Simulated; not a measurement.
Structure data:

```cif
data_structure
_symmetry_space_group_name_H-M 'P 1'
_symmetry_Int_Tables_number 1
_cell_length_a 4.7876
_cell_length_b 4.8137
_cell_length_c 4.9204
_cell_angle_alpha 62.571
_cell_angle_beta 78.292
_cell_angle_gamma 61.743
_cell_volume 88.64
loop_
_atom_site_label
_atom_site_type_symbol
_atom_site_fract_x
_atom_site_fract_y
_atom_site_fract_z
_atom_site_occupancy
Ti1 Ti 0.25244 0.62387 0.25094 1
Ti2 Ti 0.74756 0.37613 0.74906 1
Si1 Si 0.92633 0.28691 0.25026 1
Si2 Si 0.57805 0.96181 0.24980 1
Si3 Si 0.07367 0.71309 0.74974 1
Si4 Si 0.42195 0.03819 0.75020 1
```

Interpret the file: composition, symmetry and coordination.

Composition: TiSi₂. The symmetry is that of P-1 (No. 2), on a primitive triclinic lattice. Counting shared atoms by their share gives 2 Ti, 4 Si, or 6 atoms. Within bonding distance, the neighbour counts come to Ti 10 and Si 7. Some metal-metal contacts may not be counted.

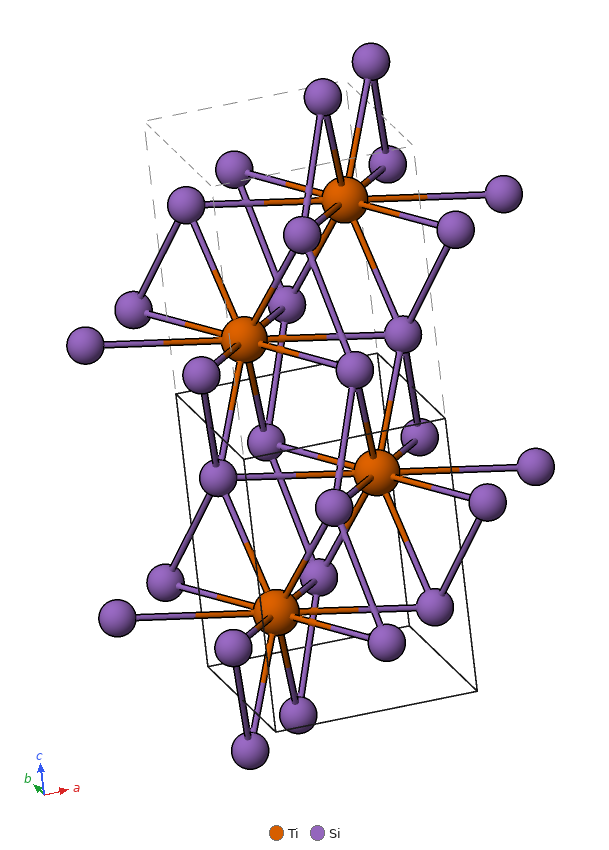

Crystal structure, ball-and-stick style, seen slightly off an axis. The solid box is one conventional unit cell, and 1×1×2 cells are shown. Some atoms of the next cells are drawn as well.

Starting structure: a structure based on an entry of the Crystallography Open Database. Later steps of the study changed the cell or its atoms. It was set up as input for a calculation with the program.

The PBE cell relaxation behind this (6 atoms in its input) was stopped at its time limit after 2.9 min of wall time on one thread of Arm Neoverse V2, with a peak memory of 1.1 GiB. Launch command: `dft run input.yaml --threads 1 --pin off --max-ram 2560MiB --backend cpu --events-out ev --progress --plain --runs-dir out`. The host was shared with other jobs. The program was a development build.
